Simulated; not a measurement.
# Calculations on NbRh

**1. Vibrations**

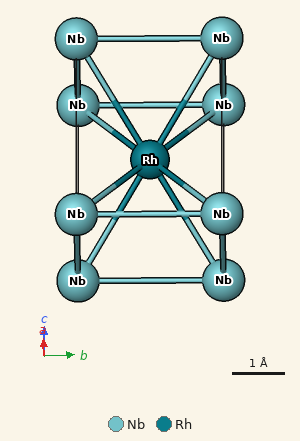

Normal modes of crystalline NbRh, space group P4/mmm (No. 123), at the zone centre. A ball-and-stick model of the cell of the calculation, seen from a free direction.

Level of theory: DFT PBEsol, scalar-relativistic, plane waves, PAW.

Input file:
```yaml
crystal:
  lattice:
    - [2.8297140602, 0.0, 0.0]
    - [0.0, 2.8297140602, 0.0]
    - [0.0, 0.0, 3.8334927954]
  atoms:
    - { symbol: Nb, position: [0.0, 0.0, 0.0] }
    - { symbol: Rh, position: [0.5, 0.5, 0.5] }
basis:
  ecutwfc: 420
kpoints:
  mp_grid: { grid: [14, 14, 12] }
hamiltonian:
  xc: pbesol
scf:
  occupations: { method: fermi_dirac, width: 0.15 }
output:
  eigenvalues: true
phonons:
  method: dfpt
  eigenvectors: true
```

Command:
```bash
dft run input.yaml --threads 1 --pin off --max-ram 3072MiB --backend cpu --events-out ev --progress --plain --runs-dir out
```

The frequencies depend somewhat on the k-mesh and the smearing.

### Give the spectrum at this point.

The calculation's cell holds 2 atoms, so there are 3 optical modes, in 2 levels. The optical modes span E_u + A₂u. No level is unstable.

```tsv
level	symmetry	frequency (cm⁻¹)	activity
1	E_u	155	infrared-active
2	A₂u	218	infrared-active
```

In this calculation the crystal has no gap, so free carriers would screen its infrared response.

The modes drawn as arrows (one member of each degenerate set):

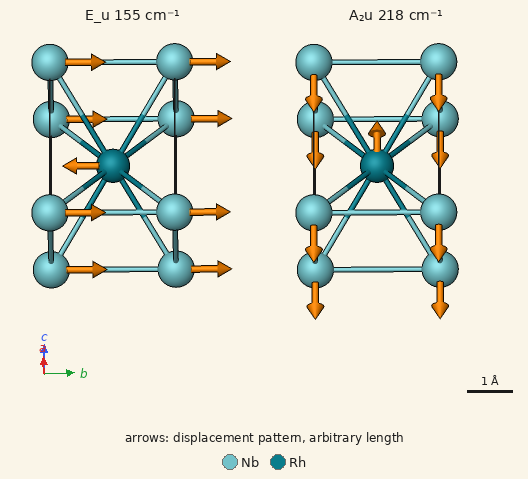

**2. Vibrations**

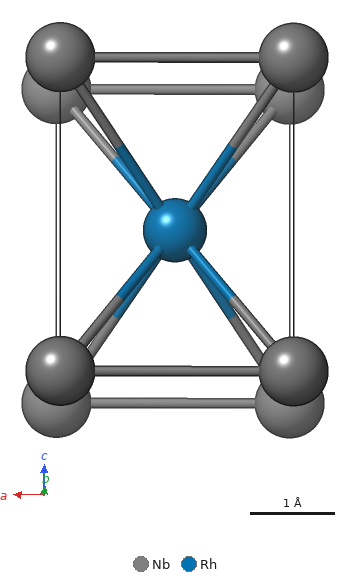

Lattice vibrations of a crystal of NbRh at 0.98 times its rest volume, space group P4/mmm (No. 123), at the zone centre. The picture is a ball-and-stick view of the cell of the calculation, seen from a free direction.

Level of theory: DFT PBEsol, scalar-relativistic, plane waves, PAW. Settings: plane-wave cutoff 420 eV; k-point mesh 14 × 14 × 12; occupations fermi dirac; smearing width 0.15 eV; no spin polarisation.

The frequencies depend somewhat on the k-mesh and the smearing.

**List the optical modes.**

The calculation's cell holds 2 atoms, so there are 3 optical modes, in 2 levels. The optical modes span E_u + A₂u. No level is unstable.

```json
{"level": "1", "symmetry": "E_u", "frequency (cm⁻¹)": "164", "activity": "infrared-active"}
{"level": "2", "symmetry": "A₂u", "frequency (cm⁻¹)": "230", "activity": "infrared-active"}
```

In this calculation the crystal has no gap, so free carriers would screen its infrared response.

The displacement patterns (one member of each degenerate set):

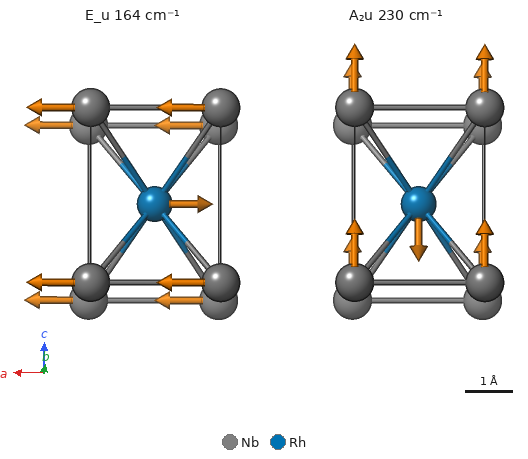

**3. Softest mode**

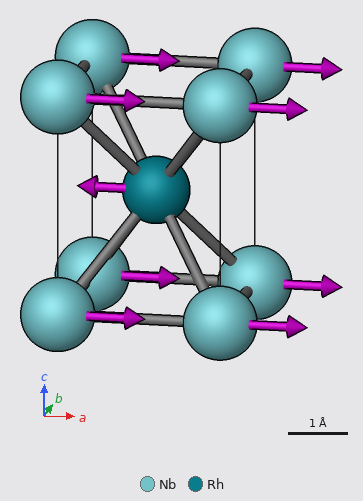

The lowest optical mode of a crystal of NbRh at 1.02 times its rest volume, space group P4/mmm (No. 123), at the zone centre. Displacements are drawn as purple arrows; their common scale and sign are arbitrary. The picture is a ball-and-stick view of the cell of the calculation, seen slightly off an axis.

Method: DFT PBEsol, scalar-relativistic, plane waves, PAW. (plane-wave cutoff 420 eV; k-point mesh 14 × 14 × 12; occupations fermi dirac; smearing width 0.15 eV; no spin polarisation)

The frequencies depend somewhat on the k-mesh and the smearing.

**Is the structure stable against all modes at this point?**

Yes: this softest mode has a real frequency, and so have all others here. That speaks for this wave vector alone: the rest of the zone isn't judged here. This is the E_u mode (doubly degenerate; one member of the set is drawn) at 18.3 meV, the lowest optical level, infrared-active by symmetry. The Nb sublattice moves against the Rh sublattice, along a; the kinetic energy is shared as Nb 53 %, Rh 47 %. In this calculation the crystal has no gap, so free carriers would screen its infrared response.

Timing: 3 timed runs behind this (PBEsol phonon) took 1.9 min of wall time each, on one thread of Arm Neoverse V1. The hosts were shared, so the times are rough. The program was a development build.
